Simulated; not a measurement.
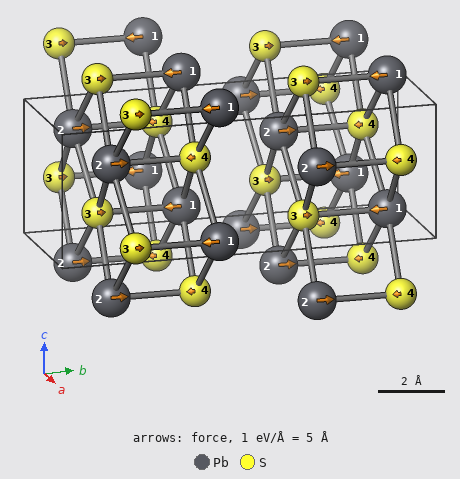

Starting geometry of solid PbS (set up in Cmcm) with the computed forces as orange arrows. Style: ball-and-stick. Shown: the conventional cell (2 times the calculation's cell), slightly off an axis. Lengths and directions refer to the drawn axes.

The run lets cell and atoms move.

Computed with Kohn-Sham DFT of a periodic cell, SVWN5, built-in PAW.

Input file:
```yaml
crystal:
  lattice:
    - [2.079952695, -5.991296865, 0.0]
    - [2.079952695, 5.991296865, 0.0]
    - [0.0, 0.0, 4.27932094]
  atoms:
    - { symbol: Pb, position: [0.13056335, 0.86943665, 0.25] }
    - { symbol: Pb, position: [0.86943665, 0.13056335, 0.75] }
    - { symbol: S, position: [0.35479709, 0.64520291, 0.25] }
    - { symbol: S, position: [0.64520291, 0.35479709, 0.75] }
hamiltonian:
  xc: { exchange: slater, correlation: vwn5 }
  pseudopotentials: { kind: paw }
kpoints:
  mp_grid: { grid: [7, 7, 6] }
scf:
  occupations: { method: fermi_dirac, width: 0.05 }
output:
  forces: true
  stress: true
relax:
  f_tol: 0.01
  max_steps: 40
  cell: { stress_tol: 0.05 }
```

Run as
```bash
dft run input.yaml --threads 2 --pin off --max-ram 5120MiB --backend cpu --events-out ev --progress --plain --runs-dir out
```

Question: Is this structure relaxed? If not, where do the atoms go?

Answer: It isn't relaxed: the largest force vector, on Pb atoms, is 0.12 eV/Å. Measured relative to the changing cell, the final displacements run against the starting forces (cosine between the two patterns −0.96). After 5 accepted moves (6 points after the start) the energy has fallen by 26.6 meV per atom. The largest force component goes from 0.12 to 0.00092 eV/Å. The pressure goes from −3.55 to 0.00 GPa. The SCF was repeated once at an unchanged geometry on a basis and grid sized afresh for the cell, which shifted the energy by 0.2 meV per atom at most. The largest moves relative to the cell, 0.060 Å, are those of Pb1 and Pb2. Pb1 goes along +b. Largest moves by element: Pb 0.060 Å, S 0.054 Å. The volume changes by −9.1 %, with a 4.160 → 4.057 Å (−2.5 %), b 11.983 → 11.407 Å (−4.8 %), c 4.279 → 4.192 Å (−2.0 %). Some distances before and after: Pb1–S4 2.989 → 2.922 Å, Pb1–S3 2.687 → 2.672 Å. The space group stays Cmcm (No. 63).

Time and hardware: the SVWN5 cell relaxation behind this (4 atoms in its input) took 29 s of wall time on 2 threads of Arm Neoverse V1, with a peak memory of 0.44 GiB. The host was shared, so the time is rough. The program was a development build.
